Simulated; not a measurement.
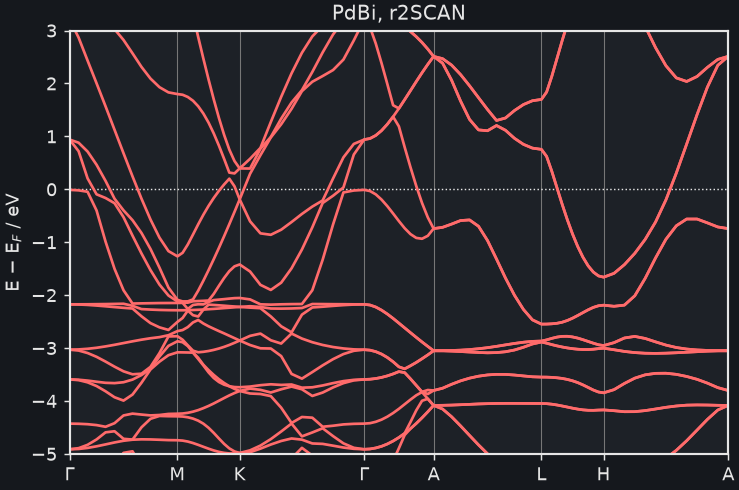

Describe the figure.

Band structure of NiAs-type PdBi, space group P6_3/mmc, 4 atoms in the cell (a = 4.230 Å, c = 5.690 Å (hexagonal axes)). r2SCAN, all-electron LAPW, no spin polarisation, no spin-orbit coupling, 7×7×5 k mesh, Fermi-Dirac smearing of 0.05 eV. Energies are counted from the Fermi level. The path runs straight from each named point to the next.

A metal: bands cross the Fermi level along this path. Bands cross the Fermi level on Γ–M, M–K, K–Γ, Γ–A, L–H and H–A, and not on A–L.

Spin-orbit coupling is left out, which matters for Bi. Most measured crystals of this composition in the Crystallography Open Database have another space group (No. 4). Bands are joined in order of energy, so crossings between the computed points show as kinks or gaps.

The r2SCAN band structure behind this (4 atoms in its input) took 72 s of wall time on 2 threads of Intel Xeon at 2.5 GHz (Skylake/Cascade Lake), with a peak memory of 0.71 GiB. The host was shared with other jobs. The program was a development build.
